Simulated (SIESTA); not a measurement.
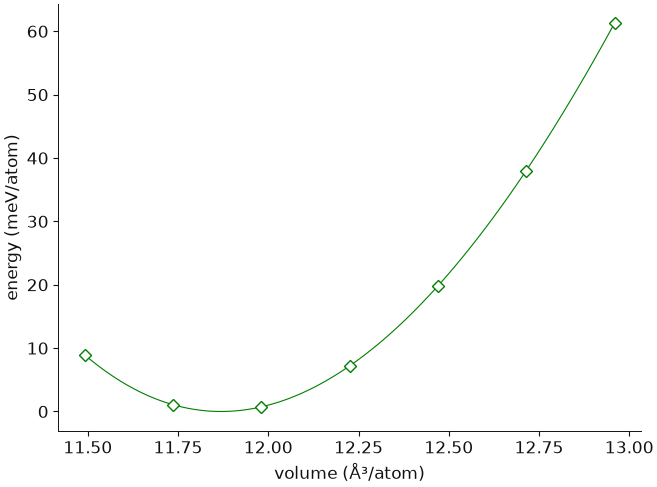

The plot gives the computed energy against volume.

Computed with SIESTA 5.4.2: DFT in numerical atomic orbitals with pseudopotentials, no spin polarisation; energies at scaled volumes of the given cell, shape and fractions fixed, counted from the fit's minimum, third-order Birch-Murnaghan fit. Level: PBE.

Question: For which of these solids was it computed?
A. SrO, Fm-3m (No. 225)
B. TiO₂, C2/m (No. 12)
C. MoP, P-6m2 (No. 187)
D. Be, P6_3/mmc (No. 194)

Answer: B, TiO₂: energy from 0.76 meV/atom to 61.27 meV/atom, V0 11.87 Å³/atom, B0 226 GPa. The others give: SrO, energy from 0.04 meV/atom to 57.55 meV/atom, V0 17.61 Å³/atom, B0 92 GPa; Be, energy from 0.00 meV/atom to 18.47 meV/atom, V0 7.938 Å³/atom, B0 124 GPa; MoP, energy from 0.16 meV/atom to 78.54 meV/atom, V0 14.7 Å³/atom, B0 218 GPa.

For Be, limits of the calculation: mulliken charges mean little with such far-reaching orbitals; short basis over semicore shells; the atomic fractions, and in a volume scan the shape, are frozen while scaling, which makes layered, chain and framework solids too stiff.

For MoP, limits of the calculation: mulliken charges mean little with such far-reaching orbitals; the atomic fractions, and in a volume scan the shape, are frozen while scaling, which makes layered, chain and framework solids too stiff.

For SrO, limits of the calculation: mulliken charges mean little with such far-reaching orbitals.

For TiO₂, limits of the calculation: basis without polarisation orbitals; the atomic fractions, and in a volume scan the shape, are frozen while scaling, which makes layered, chain and framework solids too stiff.

Cost: 4 timed runs behind this (PBE equation of state; inputs of 2 to 12 atoms) needed 4.6 to 32 min of wall time each, on one thread of various Arm Neoverse and Intel Xeon processors. The hosts were shared, so the times are rough.
